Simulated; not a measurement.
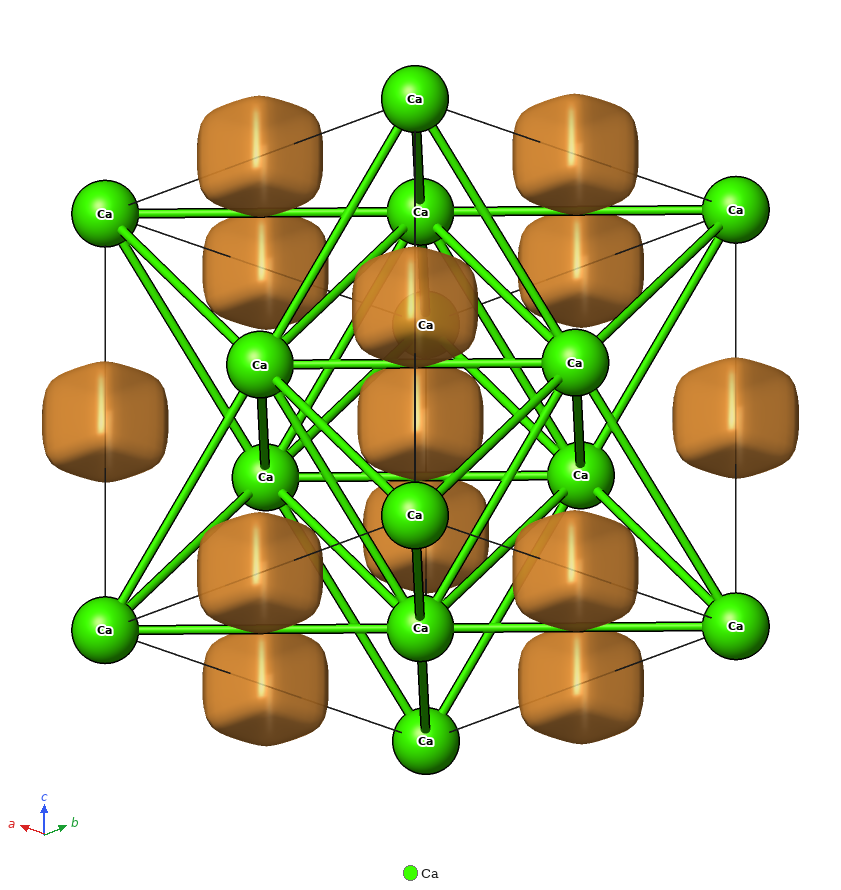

*Ca. Isosurface of the electron localisation function at 0.65 (orange), seen at an oblique angle. Core shells and regions of very low density are left out. Sticks mark near contacts.*

Space group Fm-3m; changed on purpose from its base cell (strain -0.015 along x and y, -0.015 along z, atoms carried along).

These are results of an electronic-structure code, DFT PBE, scalar-relativistic, plane waves, PAW, not measurements.

Core electrons are frozen (PAW), and the valence fields are smoothed inside the atomic spheres.

### What do the ELF domains correspond to?

The ELF exceeds this value in four pockets between the atoms, centred on no nucleus (multi-centre or interstitial), counted in one cell of 4 atoms. Any copies at cell faces, edges or corners count once. There are no localised bonds or lone pairs at this value. Profiles from the grid: Ca–Ca (3.89 Å): the ELF is about 0.35 at the midpoint: no shared electron pair shows on this line.

### Metal or insulator at this level of theory?

It has no gap at the Fermi level in this calculation.

Run time: the PBE single point behind this took 3.1 s on one thread of Arm Neoverse V1, with a peak memory of 0.3 GiB. Launch command: `dft run input.yaml --threads 1 --pin off --max-ram 2560MiB --backend cpu --events-out ev --progress --plain --runs-dir out`. The host was shared, so the time is rough. The program was a development build.
